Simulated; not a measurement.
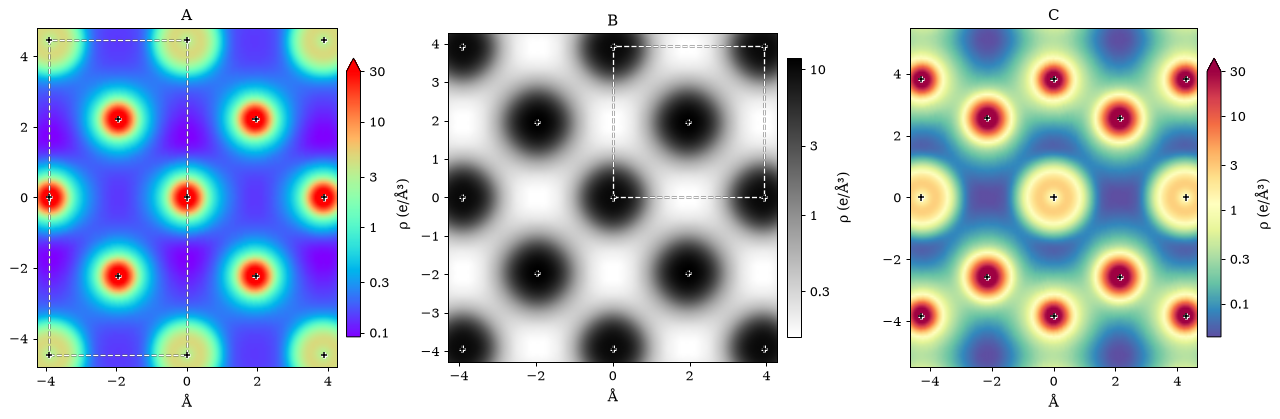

The valence pseudo-density of 3 systems, each on a plane through atoms (crosses mark nuclei in the plane).

Method: DFT PBE, scalar-relativistic, plane waves, PAW.

System 1: SrCu2Ge2, the (010) plane of the conventional cell. Space group I4/mmm; a cell that goes back to a database of computed crystals (as listed there, or changed since), not necessarily the ambient phase; computed without spin polarisation.

```
CELL_PARAMETERS angstrom
4.29290 0.00000 0.00000
0.00000 4.29290 0.00000
0.00000 0.00000 10.28733
ATOMIC_POSITIONS crystal
Sr 0.00000 0.00000 0.00000
Sr 0.50000 0.50000 0.50000
Cu 0.50000 0.00000 0.25000
Cu 0.00000 0.50000 0.75000
Cu 0.00000 0.50000 0.25000
Cu 0.50000 0.00000 0.75000
Ge 0.00000 0.00000 0.62722
Ge 0.50000 0.50000 0.12722
Ge 0.00000 0.00000 0.37278
Ge 0.50000 0.50000 0.87278
```

System 2: TaGa3, the (100) plane of the conventional cell. Space group I4/mmm; changed on purpose from its base cell (volume × 1.06, shape and atoms relaxed); computed pressure about −6 GPa in this cell.

```xyz
8
Lattice="3.9021 0.0000 0.0000 0.0000 3.9021 0.0000 0.0000 0.0000 8.9377" Properties=species:S:1:pos:R:3 pbc="T T T"
Ta    0.0000    0.0000    0.0000
Ta    1.9511    1.9511    4.4688
Ga    0.0000    0.0000    4.4688
Ga    1.9511    1.9511    0.0000
Ga    0.0000    1.9511    2.2344
Ga    1.9511    0.0000    6.7033
Ga    1.9511    0.0000    2.2344
Ga    0.0000    1.9511    6.7033
```

System 3: RuPt3, the (010) plane of the conventional cell. Space group Pm-3m; computed without spin polarisation.

```xyz
4
Lattice="3.9287 0.0000 0.0000 0.0000 3.9287 0.0000 0.0000 0.0000 3.9287" Properties=species:S:1:pos:R:3 pbc="T T T"
Ru    0.0000    0.0000    0.0000
Pt    0.0000    1.9643    1.9643
Pt    1.9643    0.0000    1.9643
Pt    1.9643    1.9643    0.0000
```

Question: Which map belongs to which system?

Answer: Panel A is system 2, TaGa3: the plane holds Ta and Ga. Ta–Ga (2.97 Å): ρ is about 0.23 e/Å³ halfway. Panel B is system 3, RuPt3: the plane holds Ru and Pt. Ru–Pt (2.78 Å): the density is about 0.36 e/Å³ at the midpoint. Panel C is system 1, SrCu2Ge2: the plane holds Sr, Cu and Ge. Cu–Ge (2.49 Å): ρ at the midpoint is about 0.35 e/Å³.

Wall time of the runs: PBE cell relaxation (2 runs, 4 to 5 atoms), 8.6 s to 4.6 min each; PBE fixed-volume relaxation (4 atoms), 2.6 min. They ran on one thread of AMD EPYC 7R43 (Zen 3) or Intel Xeon 6975P-C (Granite Rapids). Launch command: `dft run input.yaml --threads 1 --pin off --max-ram 2560MiB --backend cpu --events-out ev --progress --plain --runs-dir out`. The times give a sense of scale, and aren't a controlled comparison. The hosts were shared, and the program was a development build.
